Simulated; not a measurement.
# Ti2AlC (P6_3/mmc): notebook, part 2 of 2

## 3. Relaxation of cell and atoms, BLYP

The input, input.yaml:

```yaml
crystal:
  lattice:
    - [3.0574483753, 0.0, 0.0]
    - [-1.5287241877, 2.6478279638, 0.0]
    - [0.0, 0.0, 13.68598019]
  atoms:
    - { symbol: Ti, position: [0.3333333333, 0.6666666667, 0.41598689] }
    - { symbol: Ti, position: [0.6666666667, 0.3333333333, 0.91598689] }
    - { symbol: Ti, position: [0.6666666667, 0.3333333333, 0.58401311] }
    - { symbol: Ti, position: [0.3333333333, 0.6666666667, 0.08401311] }
    - { symbol: Al, position: [0.6666666667, 0.3333333333, 0.25] }
    - { symbol: Al, position: [0.3333333333, 0.6666666667, 0.75] }
    - { symbol: C, position: [0.0, 0.0, 0.5] }
    - { symbol: C, position: [0.0, 0.0, 0.0] }
hamiltonian:
  xc: blyp
  pseudopotentials: { kind: paw }
kpoints:
  mp_grid: { grid: [10, 10, 2] }
scf:
  occupations: { method: fermi_dirac, width: 0.05 }
output:
  forces: true
  stress: true
  eigenvalues: true
relax:
  f_tol: 0.01
  max_steps: 40
  cell: { stress_tol: 0.05 }
```

Potentials or basis: built-in PAW.

The run is started by

```
dft run input.yaml --threads 4 --pin off --max-ram 11264MiB --backend cpu --events-out ev --progress --plain --runs-dir out
```

Standard output:

```text
Warning: RAYON_NUM_THREADS=4 ignored (pool sized by the plan → 4); use --threads N
Engine: dft, aarch64-unknown-linux-gnu
Pseudopotentials: kind: paw
Pseudopotential: Ti, paw, valence charge 12, recommended cutoff 420 eV (normal), Ti.paw
Pseudopotential: Al, paw, valence charge 3, recommended cutoff 420 eV (normal), Al.paw
Pseudopotential: C, paw, valence charge 4, recommended cutoff 420 eV (normal), C.paw
Functional definition: BLYP
  parameter beta = 0.0042
  parameter a = 0.04918
  parameter b = 0.132
  parameter c = 0.2533
  parameter d = 0.349
  exchange = b88_x(beta = beta)
  correlation = lyp_c(a = a, b = b, c = c, d = d)
Crystal: 8 atoms, lattice volume = 110.796 Å³
Basis set: ecut = 420 eV, 2157 PW (Γ), exchange–correlation on 48×48×192 points (8 copies of the dense FFT grid, shifted against one another)
Bands: 39, of which v1, the nominal top of the filled ones, is band 31 counted from 1 (30 counted from 0)
Symmetry: 24 space group operations
Space group: P63/mmc (ITA 194), of the structure as read, at distance tolerance 4.8e-5 Å
k-points: 28 of 200
Non-local potential: Ti, projectors of the file, l = 0: 3, l = 1: 2, l = 2: 3, l = 3: 1
Non-local potential: Al, projectors of the file, l = 0: 2, l = 1: 2, l = 2: 1
Non-local potential: C, projectors of the file, l = 0: 2, l = 1: 2, l = 2: 1
PAW form: soft (Blöchl's): semilocal exchange-correlation on the pseudo side does not see the compensation charge
PAW frozen core: Ti, regenerated for the run's functional, and the local potential with it (the file was generated under x = pbe(κ = 0.804, μ = 0.2195149727645171), c = pbe(β = 0.06672455060314922))
[... 125 lines left out ...]
  E_xc         = -555.673821
  E_vxc        = -652.367083  (∫ρ·V_xc dr)
  E_paw        = -5367.195547  (= ΣΔE_a)
  E_vpaw       = -699.115971  (= ΣTr[D̂ρ^β])
  E_aug_tail   = 0.000481  (compensation charges beyond the density's cutoff)
  E_ewald      = -3943.023548
  E_core_change = 0.095180  (= ΣΔE_core)
  E_smearing   = -0.026095  (= −TS)
  E_closure    = 0.000000  (closes the sum)
  Σ components = -11613.822384   (vs F -11613.822384, Δ=0.00e0)
--- Forces (eV/Å), atoms counted from 1 ---
  atom   1  Ti    -0.00000000     0.00000000     0.00011264
  atom   2  Ti    -0.00000000    -0.00000000     0.00011264
  atom   3  Ti    -0.00000000    -0.00000000    -0.00011264
  atom   4  Ti    -0.00000000     0.00000000    -0.00011264
  atom   5  Al    -0.00000000    -0.00000000     0.00000000
  atom   6  Al     0.00000000     0.00000000    -0.00000000
  atom   7  C      0.00000000    -0.00000000     0.00000000
  atom   8  C      0.00000000    -0.00000000    -0.00000000
  max |Σ_I F_I| component: 1.51e-16 eV/Å
--- Stress (GPa, compression-positive) ---
        0.002662       0.000000       0.000000
        0.000000       0.002662      -0.000000
        0.000000      -0.000000       0.000602
  P = ⅓ Tr σ = 0.0020 GPa (0.020 kbar)
--- Band table (eV; the first three rows and the last of 28) ---
  k-point 0: bands = ["-45.1796", "-45.1795", "-45.1161", "-45.1161", "-21.7449", "-21.7431", "-21.4050", "-21.4030", "-21.3331", "-21.3331", "-21.3330", "-21.3330", "-21.2866", "-21.2866", "-21.2866", "-21.2866", "0.3990", "0.4657", "3.7543", "4.1790", "6.3357", "7.2231", "9.1158", "9.1158", "9.1194", "9.1194", "9.2913", "10.1758", "11.8884", "12.1408", "12.2417", "12.2417", "12.2602", "12.2602", "13.0467", "13.0467", "13.0929", "13.0929", "13.8510"]
  k-point 1: bands = ["-45.1796", "-45.1796", "-45.1161", "-45.1161", "-21.7440", "-21.7440", "-21.4040", "-21.4040", "-21.3331", "-21.3331", "-21.3331", "-21.3331", "-21.2866", "-21.2866", "-21.2866", "-21.2866", "0.4316", "0.4316", "3.9469", "3.9469", "6.7587", "6.7587", "9.1175", "9.1175", "9.1175", "9.1175", "9.7546", "9.7546", "12.0339", "12.0339", "12.2509", "12.2509", "12.2509", "12.2509", "13.0692", "13.0692", "13.0692", "13.0692", "13.8783"]
  k-point 2: bands = ["-45.1745", "-45.1745", "-45.1138", "-45.1138", "-21.7363", "-21.7346", "-21.4202", "-21.4185", "-21.3510", "-21.3507", "-21.3439", "-21.3439", "-21.3111", "-21.3110", "-21.2892", "-21.2891", "0.5265", "0.5846", "3.9533", "4.3287", "6.5505", "7.3961", "8.5727", "8.8937", "9.1415", "9.1449", "9.7311", "10.1819", "11.8583", "12.0080", "12.0132", "12.1948", "12.3499", "12.3753", "12.7205", "12.9660", "13.0050", "13.0589", "13.9008"]
  k-point 27: bands = ["-45.1089", "-45.1089", "-45.1008", "-45.1008", "-21.6448", "-21.6448", "-21.6152", "-21.6152", "-21.5814", "-21.5814", "-21.4547", "-21.4547", "-21.4082", "-21.4082", "-21.3949", "-21.3949", "1.8507", "1.8507", "7.5904", "7.5904", "7.9296", "7.9296", "8.6900", "8.6900", "8.9178", "8.9178", "10.0936", "10.0936", "10.5312", "10.5312", "10.7475", "10.7475", "11.8513", "11.8513", "12.9527", "12.9527", "13.6345", "13.6345", "14.0941"]
--- Relaxed structure (6 steps of the walk, 6 accepted, 2 SCFs on fresh bases) ---
  F+E_penalty+E_count = -11613.82238424 eV   max|allowed force component| = 1.126e-4 eV/Å   (the final SCF, on the basis selected at the relaxed cell)
  cell:  # Å, volume = 115.5687 Å³
    - [3.108213629215741, 2.934681360344058e-11, 0.0]
    - [-1.5541068146332857, 2.6917919632751848, 0.0]
    - [0.0, 0.0, 13.812992693946411]
  atoms:
    - { symbol: Ti, position: [0.3333333333333333, 0.6666666666666665, 0.41669285782786086] }
    - { symbol: Ti, position: [0.6666666666666666, 0.3333333333333333, 0.9166928578278611] }
    - { symbol: Ti, position: [0.6666666666666666, 0.3333333333333333, 0.5833071421721393] }
    - { symbol: Ti, position: [0.3333333333333333, 0.6666666666666665, 0.08330714217213918] }
    - { symbol: Al, position: [0.6666666666666666, 0.3333333333333333, 0.25] }
    - { symbol: Al, position: [0.3333333333333333, 0.6666666666666665, 0.75] }
    - { symbol: C, position: [6.76933336173194e-35, 2.121473051797389e-35, 0.5] }
    - { symbol: C, position: [-1.8218384820040726e-34, 2.0911662940071784e-34, 1.5843982782872998e-19] }
```

It took 14 s on 4 threads of Arm Neoverse V2, shared host; peak memory 0.52 GiB.

What came out:

* Free energy: -11613.8224 eV
* Relaxed volume: 14.45 Å³/atom
* Relaxed cell: a = 3.108 Å, b = 3.108 Å, c = 13.813 Å, α = 90.00°, β = 90.00°, γ = 120.00°
* Space group after relaxing (to 0.05 Å): P6_3/mmc (No. 194)
* Energy gained by relaxing: 11.0 meV/atom
* Ionic steps: 8
* Pressure after relaxing: 0.0 GPa
* Band gap on the k mesh: none (metal or under the smearing width)

Step by step:
```tsv
step	energy change (eV)	largest force (eV/Å)	volume (Å³)
1	0.0000	0.1444	110.80
2	-0.0462	0.4246	117.76
3	-0.0814	0.0863	115.65
4	-0.0827	0.0129	115.43
5	-0.0827	0.0003	115.51
6	-0.0876	0.0000	115.51
7	-0.0876	0.0001	115.57
8	-0.0876	0.0001	115.57
```

Final structure:
```cif
data_structure
_symmetry_space_group_name_H-M 'P 1'
_symmetry_Int_Tables_number 1
_cell_length_a 3.1082
_cell_length_b 3.1082
_cell_length_c 13.8130
_cell_angle_alpha 90.000
_cell_angle_beta 90.000
_cell_angle_gamma 120.000
_cell_volume 115.57
loop_
_atom_site_label
_atom_site_type_symbol
_atom_site_fract_x
_atom_site_fract_y
_atom_site_fract_z
_atom_site_occupancy
Ti1 Ti 0.33333 0.66667 0.41669 1
Ti2 Ti 0.66667 0.33333 0.91669 1
Ti3 Ti 0.66667 0.33333 0.58331 1
Ti4 Ti 0.33333 0.66667 0.08331 1
Al1 Al 0.66667 0.33333 0.25000 1
Al2 Al 0.33333 0.66667 0.75000 1
C1 C 0.00000 0.00000 0.50000 1
C2 C 0.00000 0.00000 0.00000 1
```

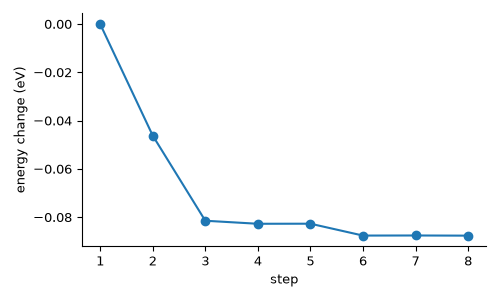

Energy along the run.

Caveat: the plane-wave basis is chosen anew once the cell has moved, so the energies of steps on either side of that aren't comparable; the PAW data sets come from PBE, with cores solved anew for the run's functional, which leaves a small shift of forces and pressure.

## 4. Relaxation of cell and atoms, r2SCAN

Changes to input.yaml since step 3:

```diff
@@ -15,3 +15,3 @@
 hamiltonian:
-  xc: blyp
+  xc: r2scan
   pseudopotentials: { kind: paw }
```

The run is started by

```
dft run input.yaml --threads 4 --pin off --max-ram 11264MiB --backend cpu --events-out ev --progress --plain --runs-dir out
```

Run time: 14 s. Hardware: 4 threads of Arm Neoverse V2, shared host; peak memory 0.79 GiB.

The run converged. Its results:

```yaml
Free_energy: -11608.0536 eV
Relaxed_volume: 13.85 Å³/atom
Relaxed_cell: a = 3.054 Å, b = 3.054 Å, c = 13.717 Å, α = 90.00°, β = 90.00°, γ = 120.00°
Space_group_after_relaxing_to_0.05_Å: P6_3/mmc (No. 194)
Energy_gained_by_relaxing: 0.3 meV/atom
Ionic_steps: 4
Pressure_after_relaxing: 0.0 GPa
Band_gap_on_the_k_mesh: none (metal or under the smearing width)
```

Forces in eV/Å, atoms in the order of the input:
```
Ti   0.000  0.000 -0.003
Ti   0.000  0.000 -0.003
Ti   0.000  0.000  0.003
Ti   0.000  0.000  0.003
Al   0.000  0.000  0.000
Al   0.000  0.000  0.000
C    0.000  0.000  0.000
C    0.000  0.000  0.000
```

The path:
| step | energy change (eV) | largest force (eV/Å) | volume (Å³) |
| --- | --- | --- | --- |
| 1 | 0.0000 | 0.1292 | 110.80 |
| 2 | -0.0010 | 0.0311 | 111.22 |
| 3 | -0.0020 | 0.0034 | 110.83 |
| 4 | -0.0020 | 0.0029 | 110.83 |

Final structure:
```
Ti Al C
1.0
     3.05449    0.00000    0.00000
    -1.52724    2.64526    0.00000
     0.00000    0.00000   13.71657
Ti Al C
4 2 2
Direct
  0.33333 0.66667 0.41647
  0.66667 0.33333 0.91647
  0.66667 0.33333 0.58353
  0.33333 0.66667 0.08353
  0.66667 0.33333 0.25000
  0.33333 0.66667 0.75000
  0.00000 0.00000 0.50000
  0.00000 0.00000 0.00000
```

Levels at points of the mesh, in eV from the Fermi level:
| k point | band 29 | band 30 | band 31 | band 32 | band 33 | band 34 | band 35 | band 36 |
| --- | --- | --- | --- | --- | --- | --- | --- | --- |
| (0.00, 0.00, 0.00) | 0.41 | 0.77 | 1.01 | 1.01 | 1.03 | 1.03 | 1.84 | 1.84 |
| (0.00, 0.00, -0.50) | 0.62 | 0.62 | 1.02 | 1.02 | 1.02 | 1.02 | 1.86 | 1.86 |
| (0.00, -0.50, 0.00) | -1.36 | -1.31 | -0.92 | -0.90 | 1.69 | 2.19 | 2.27 | 2.49 |
| (0.00, -0.50, -0.50) | -1.33 | -1.33 | -0.91 | -0.91 | 1.95 | 1.95 | 2.37 | 2.37 |

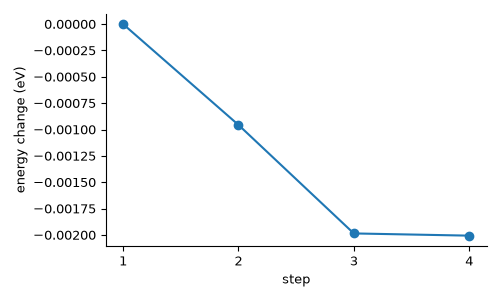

Energy along the run.

Caveat: the plane-wave basis is chosen anew once the cell has moved, so the energies of steps on either side of that aren't comparable; the PAW data sets come from PBE, with cores solved anew for the run's functional, which leaves a small shift of forces and pressure.

## 5. Overview

| level | cutoff (eV) | gap on the mesh (eV) | pressure (GPa) | relaxed volume (Å³/atom) |
| --- | --- | --- | --- | --- |
| revPBE | 420 | none | 0.0 | 14.20 |
| BLYP | 420 | none | 0.0 | 14.45 |
| r2SCAN | 500 | none | 0.0 | 13.85 |

Alike in all rows: task relaxation of cell and atoms; potentials or basis built-in PAW; no spin polarisation; cell relaxed; k mesh 10 × 10 × 2; smearing fermi-dirac 0.05 eV.

Caveats: the plane-wave basis is chosen anew once the cell has moved, so the energies of steps on either side of that aren't comparable; the PAW data sets come from PBE, with cores solved anew for the run's functional, which leaves a small shift of forces and pressure.

Total energies depend on the potentials used, so only differences within one code and one set of settings carry meaning.
